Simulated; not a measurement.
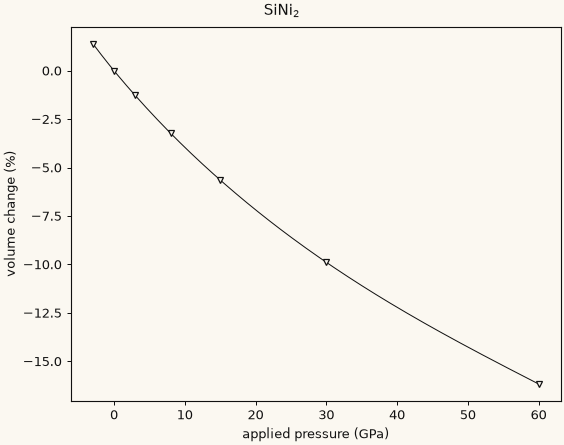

Computed with an electronic-structure code: volume, enthalpy and cell of a crystal along a series of hydrostatic pressures at zero temperature, keeping its symmetry; changes are against the given cell; the k mesh follows the cell and the gap; plane waves with PAW datasets, Γ-centred k mesh. Level: r2SCAN, no spin polarisation.

- wave cutoff: 500 eV
- occupations: Gaussian
- k mesh at zero pressure: 12×12×8
- smearing width at zero pressure: 0.1 eV

Cell as given: a = 3.869 Å, b = 3.870 Å, c = 4.927 Å, α = 90.00°, β = 90.00°, γ = 120.00°; 6 atoms.

**Figure.** Volume change against applied pressure for SiNi₂, space group P6_3/mmc (No. 194).

The volume change falls from 1.40 % at applied pressure −3 GPa to −16.17 % at 60 GPa. The solid is metallic at every point.

Limits of the calculation: no spin polarisation, a magnetic state may lie lower.

Run times: 7 timed runs behind this (inputs of 6 atoms) took 96 s to 7.3 min of wall time each (median 4.2 min), on 1 to 2 threads of Arm Neoverse V2 or Intel Xeon at 2.5 GHz (Skylake/Cascade Lake). The hosts were shared, and the program was a development build.
